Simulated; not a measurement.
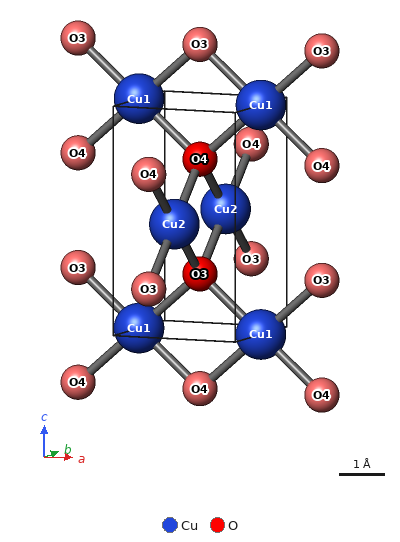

Fig. 1: The input geometry of the first run (ball-and-stick view of the cell of the calculation, seen slightly off an axis; neighbours outside the cell are drawn fainter; atoms are numbered from 1 in the order of the input). An atom can appear more than once, as a periodic image. Near neighbours in the periodic cell (some may lie outside the picture): Cu has 4 O at 1.96 Å; O has 4 Cu at 1.96 Å.

## Two runs on CuO

System: CuO (4 atoms in the cell).
Method of the first run: DFT, PBE, plane waves, PAW, Ueff = 2 eV on Cu d, no spin polarisation.

The structure derives from a Materials Project entry. Text and figures count atoms from 1; the logs count them from 0 in places.

## The input, the first run
```yaml
crystal:
  lattice:
    - [2.082149689, -2.087942439, 0.0]
    - [2.082149689, 2.087942439, 0.0]
    - [0.0, 0.0, 5.1512621043]
  atoms:
    - { symbol: Cu, position: [0.0, 0.5, 0.0] }
    - { symbol: Cu, position: [0.5, 0.0, 0.5] }
    - { symbol: O, position: [0.5, 0.5, 0.25] }
    - { symbol: O, position: [0.5, 0.5, 0.75] }
basis:
  ecutwfc: 420
kpoints:
  mp_grid: { grid: [18, 18, 10] }
hamiltonian:
  xc: pbe
  hubbard: { sites: [{ species: Cu, l: d, u_eff: 2.0 }], double_counting: fll }
scf:
  occupations: { method: gaussian, width: 0.15 }
output:
  forces: true
  eigenvalues: true
  stress: true
```

Launched with:
```bash
dft run input.yaml --threads 1 --pin off --max-ram 2560MiB --backend cpu --events-out ev --progress --plain --runs-dir out
```

Hardware: 1 thread of Arm Neoverse V1, 24 GiB of memory available, shared host.

## Output, shortened to warnings, some set-up lines, iterations and results (the first run)
```
Basis set: ecut = 420 eV, 845 PW (Γ), exchange–correlation on 40×40×72 points (8 copies of the dense FFT grid, shifted against one another)
Symmetry: 8 space group operations
k-points: 546 of 3240
Initial density: superposition of atomic densities (chi_scale 0.1, normalization cell, long waves of neutral atoms under a Hubbard term (reshape's long-wave potential 0.00 eV rms, cloud 1.98 Å wide))
[...]
SCF iter   1: F=—  HF=-14381.319650 eV  |F-HF|=—  |Δ(HF+E_count)|=         —  Δρ=5.85e-2  dr2=7.74e-1  ethr=1.53e-3  ⟨swp⟩=1.0  Hψ=76661  notcnv=0
SCF iter   2: F=—  HF=-14382.364367 eV  |F-HF|=—  |Δ(HF+E_count)|=    1.04e0  Δρ=1.21e-1  dr2=3.79e0  ethr=1.53e-3  ⟨swp⟩=3.0  Hψ=34030  notcnv=0  defer=1  recentre
SCF iter   3: F=—  HF=-14381.593346 eV  |F-HF|=—  |Δ(HF+E_count)|=   7.71e-1  Δρ=3.74e-2  dr2=2.79e-1  ethr=1.53e-3  ⟨swp⟩=2.3  Hψ=37318  notcnv=0  defer=25
SCF iter   4: F=—  HF=-14381.641043 eV  |F-HF|=—  |Δ(HF+E_count)|=   4.77e-2  Δρ=1.93e-2  dr2=6.98e-2  ethr=5.58e-4  ⟨swp⟩=2.0  Hψ=28445  notcnv=0  defer=54
SCF iter   5: F=—  HF=-14381.644312 eV  |F-HF|=—  |Δ(HF+E_count)|=   3.27e-3  Δρ=7.05e-3  dr2=6.79e-3  ethr=1.40e-4  ⟨swp⟩=2.5  Hψ=24665  notcnv=0  defer=54
SCF iter   6: F=—  HF=-14381.646736 eV  |F-HF|=—  |Δ(HF+E_count)|=   2.42e-3  Δρ=2.20e-3  dr2=6.46e-4  ethr=1.36e-5  ⟨swp⟩=2.0  Hψ=24425  notcnv=0  defer=54
SCF iter   7: F=—  HF=-14381.646730 eV  |F-HF|=—  |Δ(HF+E_count)|=   5.67e-6  Δρ=7.49e-4  dr2=6.43e-5  ethr=1.29e-6  ⟨swp⟩=2.0  Hψ=24558  notcnv=0  defer=54
SCF iter   8: F=—  HF=-14381.646753 eV  |F-HF|=—  |Δ(HF+E_count)|=   2.34e-5  Δρ=2.13e-4  dr2=4.48e-6  ethr=1.29e-7  ⟨swp⟩=2.3  Hψ=25582  notcnv=0  defer=54
SCF iter   9: F=—  HF=-14381.646756 eV  |F-HF|=—  |Δ(HF+E_count)|=   2.45e-6  Δρ=6.14e-5  dr2=4.52e-7  ethr=8.97e-9  ⟨swp⟩=2.0  Hψ=24864  notcnv=0  defer=54
SCF iter  10: F=-14381.646756 eV  HF=-14381.646756 eV  |F-HF|=2.62e-9  |Δ(HF+E_count)|=   3.06e-7  Δρ=1.72e-5  dr2=3.62e-8  ethr=2.00e-10  ⟨swp⟩=5.3  Hψ=65350  notcnv=0
SCF 1 converged in 10 iterations: F = -14381.646756 eV  dr2 = 3.62e-8
SCF converged after 10 iterations
Free energy (F): -14381.646756 eV
Harris-Foulkes:  -14381.646756 eV  (|F-HF|=2.62e-9)
Internal energy: -14381.623189 eV  (E = F + TS)
E sigma→0 (E₀):  -14381.634973 eV
Entropy (-TS):   -0.023567 eV (-5.892 meV/atom)
Fermi energy:    10.482284 eV
--- Per-component energies (eV) ---
  E_band       = -944.939671
  E_kinetic    = 941.779968
  E_local      = -10206.853386  (includes V_loc(G=0)·N_el)
  E_nonlocal   = 880.137948
  E_hartree    = 4422.496906
  E_xc         = -323.003723
  E_vxc        = -414.535120  (∫ρ·V_xc dr)
  E_hubbard    = 0.898949  (on-site DFT+U / exact-exchange correction)
  E_vhub       = -17.106353  (the Hubbard potential's part of the band-sum identity)
  E_paw        = -3641.062262  (= ΣΔE_a)
  E_vpaw       = -973.371350  (= ΣTr[D̂ρ^β])
  E_aug_tail   = 0.005521  (compensation charges beyond the density's cutoff)
  E_ewald      = -6456.023110
  E_smearing   = -0.023567  (= −TS)
  E_closure    = -0.000000  (closes the sum)
  Σ components = -14381.646756   (vs F -14381.646756, Δ=0.00e0)
--- Forces (eV/Å), atoms counted from 1 ---
  atom   1  Cu     0.00000000     0.00000000     0.00000000
  atom   2  Cu    -0.00000000     0.00000000     0.00000000
  atom   3  O     -0.00000000     0.00000000     0.00000000
  atom   4  O      0.00000000     0.00000000    -0.00000000
  max |Σ_I F_I| component: 3.16e-29 eV/Å
--- Stress (GPa, compression-positive) ---
        0.851952      -0.000000       0.000000
       -0.000000       0.818344      -0.000000
        0.000000      -0.000000       1.220234
  P = ⅓ Tr σ = 0.9635 GPa (9.635 kbar)
Occupation matrices written to [file]
```

For the second run the input was changed thus:
```diff
-  mp_grid: { grid: [18, 18, 10] }
+  mp_grid: { grid: [16, 16, 10] }
-  hubbard: { sites: [{ species: Cu, l: d, u_eff: 2.0 }], double_counting: fll }
```

What does this change do to the results?

The total energies belong to different models, so their difference says nothing on which is more stable or more accurate. The pressure goes from 0.96 to 0.01 GPa. The SCF takes 7 iterations against 10. The irreducible k-points go from 546 to 438. On the same kind of shared host the second run took about 0.45 times as long. The two runs start from different initial densities, which also moves the count.

## Output, shortened to warnings, some set-up lines, iterations and results (the second run)
```
Basis set: ecut = 420 eV, 845 PW (Γ), exchange–correlation on 40×40×72 points (8 copies of the dense FFT grid, shifted against one another)
Symmetry: 8 space group operations
k-points: 438 of 2560
Initial density: superposition of atomic densities (neutral atoms: chi_scale 0, normalization atom), corrected by the library's trained network
[...]
SCF iter   1: F=—  HF=-14382.579245 eV  |F-HF|=—  |Δ(HF+E_count)|=         —  Δρ=5.39e-3  dr2=4.15e-3  ethr=1.77e-3  ⟨swp⟩=5.0  Hψ=45971  notcnv=0
SCF iter   2: F=—  HF=-14382.578890 eV  |F-HF|=—  |Δ(HF+E_count)|=   3.55e-4  Δρ=1.48e-3  dr2=4.29e-4  ethr=8.30e-6  ⟨swp⟩=2.0  Hψ=23435  notcnv=0  defer=1
SCF iter   3: F=—  HF=-14382.578818 eV  |F-HF|=—  |Δ(HF+E_count)|=   7.18e-5  Δρ=5.42e-4  dr2=7.69e-5  ethr=8.58e-7  ⟨swp⟩=2.0  Hψ=20599  notcnv=0  defer=1
SCF iter   4: F=—  HF=-14382.578678 eV  |F-HF|=—  |Δ(HF+E_count)|=   1.40e-4  Δρ=5.35e-4  dr2=7.76e-5  ethr=1.54e-7  ⟨swp⟩=2.0  Hψ=24130  notcnv=0  defer=1
SCF iter   5: F=—  HF=-14382.578664 eV  |F-HF|=—  |Δ(HF+E_count)|=   1.46e-5  Δρ=2.27e-4  dr2=1.35e-5  ethr=1.54e-7  ⟨swp⟩=2.3  Hψ=17262  notcnv=0  defer=1
SCF iter   6: F=—  HF=-14382.578661 eV  |F-HF|=—  |Δ(HF+E_count)|=   2.69e-6  Δρ=5.46e-5  dr2=8.15e-7  ethr=2.71e-8  ⟨swp⟩=2.0  Hψ=16588  notcnv=0  defer=1
SCF iter   7: F=-14382.578661 eV  HF=-14382.578661 eV  |F-HF|=1.42e-8  |Δ(HF+E_count)|=   1.39e-7  Δρ=7.59e-6  dr2=1.48e-8  ethr=2.00e-10  ⟨swp⟩=3.2  Hψ=51001  notcnv=0
SCF 1 converged in 7 iterations: F = -14382.578661 eV  dr2 = 1.48e-8
SCF converged after 7 iterations
Free energy (F): -14382.578661 eV
Harris-Foulkes:  -14382.578661 eV  (|F-HF|=1.42e-8)
Internal energy: -14382.553874 eV  (E = F + TS)
E sigma→0 (E₀):  -14382.566267 eV
Entropy (-TS):   -0.024787 eV (-6.197 meV/atom)
Fermi energy:    10.697573 eV
--- Per-component energies (eV) ---
  E_band       = -934.352739
  E_kinetic    = 941.020605
  E_local      = -10195.820591  (includes V_loc(G=0)·N_el)
  E_nonlocal   = 876.018003
  E_hartree    = 4412.920784
  E_xc         = -323.246432
  E_vxc        = -414.856752  (∫ρ·V_xc dr)
  E_paw        = -3637.428663  (= ΣΔE_a)
  E_vpaw       = -966.546904  (= ΣTr[D̂ρ^β])
  E_aug_tail   = 0.005529  (compensation charges beyond the density's cutoff)
  E_ewald      = -6456.023110
  E_smearing   = -0.024787  (= −TS)
  E_closure    = -0.000000  (closes the sum)
  Σ components = -14382.578661   (vs F -14382.578661, Δ=0.00e0)
--- Forces (eV/Å), atoms counted from 1 ---
  atom   1  Cu     0.00000000     0.00000000    -0.00000000
  atom   2  Cu     0.00000000     0.00000000    -0.00000000
  atom   3  O     -0.00000000     0.00000000     0.00000000
  atom   4  O      0.00000000     0.00000000    -0.00000000
  max |Σ_I F_I| component: 3.34e-28 eV/Å
--- Stress (GPa, compression-positive) ---
        0.018109      -0.000000       0.000000
       -0.000000      -0.026207      -0.000000
        0.000000      -0.000000       0.025585
  P = ⅓ Tr σ = 0.0058 GPa (0.058 kbar)
```

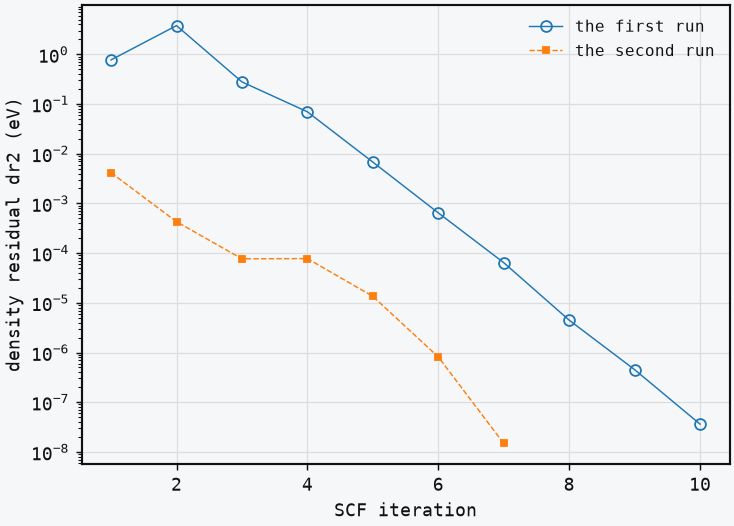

Fig. 2: Convergence of the two runs: density residual dr2 against the SCF iteration. The first run takes 10 iterations in all, and the second run takes 7.

## The two runs side by side

| quantity | the first run | the second run |
| --- | --- | --- |
| outcome | converged | converged |
| free energy per atom (eV) | −3595.4117 | −3595.6447 |
| energy per atom, smearing taken to zero (eV) | −3595.4087 | −3595.6416 |
| gap on the mesh (eV) | 0.00 | 0.00 |
| pressure (GPa) | 0.96 | 0.01 |
| largest force (eV/Å) | 0.000 | 0.000 |
| SCF iterations | 10 | 7 |
| irreducible k-points | 546 | 438 |
| plane waves at Γ | 845 | 845 |
| wall time (shared host) | 56 s | 25 s |

For both runs: The run has no spin polarisation, so a magnetic state may lie lower.
